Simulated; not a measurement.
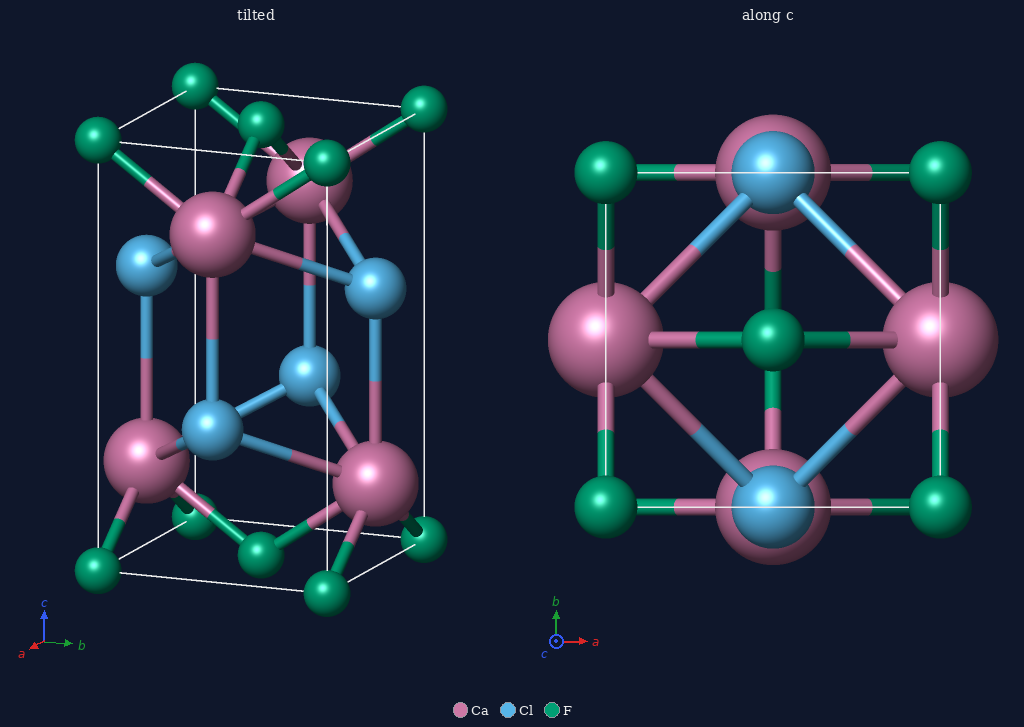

Ball-and-stick drawing of the structure, looking slightly off an axis and along the c axis. Atoms at the boundary of the conventional unit cell (the box) are drawn once for each face, edge or corner they touch. Cell: a = 3.91 Å, b = 3.91 Å, c = 6.96 Å, α = 90.00°, β = 90.00°, γ = 90.00°.

Its origin is a structure as deposited in the Crystallography Open Database, scaled to 102.9 % of the listed volume. This is the structure after a relaxation with DFT, PAW plane waves, PBE.

Caption:

The stoichiometry is CaClF. The atoms follow space group P4/nmm (No. 129); the Bravais lattice is primitive tetragonal. Type of structure: PbFCl type. Cell content 2 Ca, 2 Cl, 2 F; Z = 2. The neighbours of Ca are five Cl and four F (about 3.0 to 3.2 Å to Cl, 2.4 Å to F). Cl bonds to five Ca at about 3.0 to 3.2 Å. The coordination shell of F holds four Ca in a tetrahedral arrangement at about 2.4 Å. The bonds build a three-dimensional framework.

The calculation used DFT, PAW plane waves, PBE, with wavefunction cutoff 420 eV, k-points on a 7×7×4 grid, Fermi-Dirac smearing of 0.1 eV, no spin polarisation.

Is it conducting or gapped at this level?

An insulator at this level, with a gap of 5.66 eV on the k-mesh.

How are the electrons shared out in a Bader analysis?

Ca +1.63 e; Cl -0.80 e; F -0.83 e.

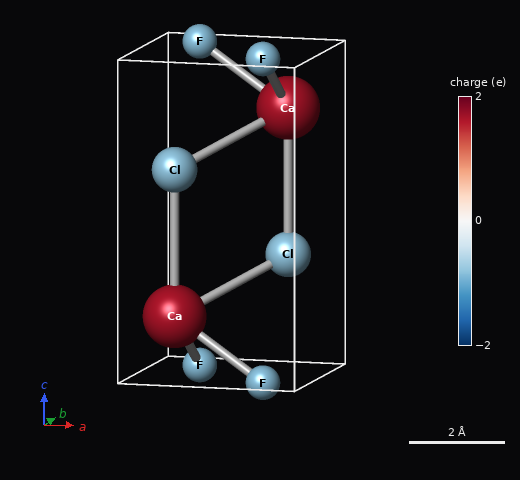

The atoms coloured by those charges. The run's cell of 6 atoms is drawn, so axes and origin can differ from the first picture.

Does this geometry sit at a stationary point of the energy?

Yes. All forces vanish to within 0.01 eV/Å. The pressure is 0.0 GPa, close to zero.

Timing: the run behind this (6 atoms in its input) took 36 s on 2 threads of Arm Neoverse V1. The command was `dft run input.yaml --threads 2 --pin off --max-ram 3584MiB --backend cpu --events-out ev --progress --plain --runs-dir out`. The host was shared with other jobs. The program was a development build.
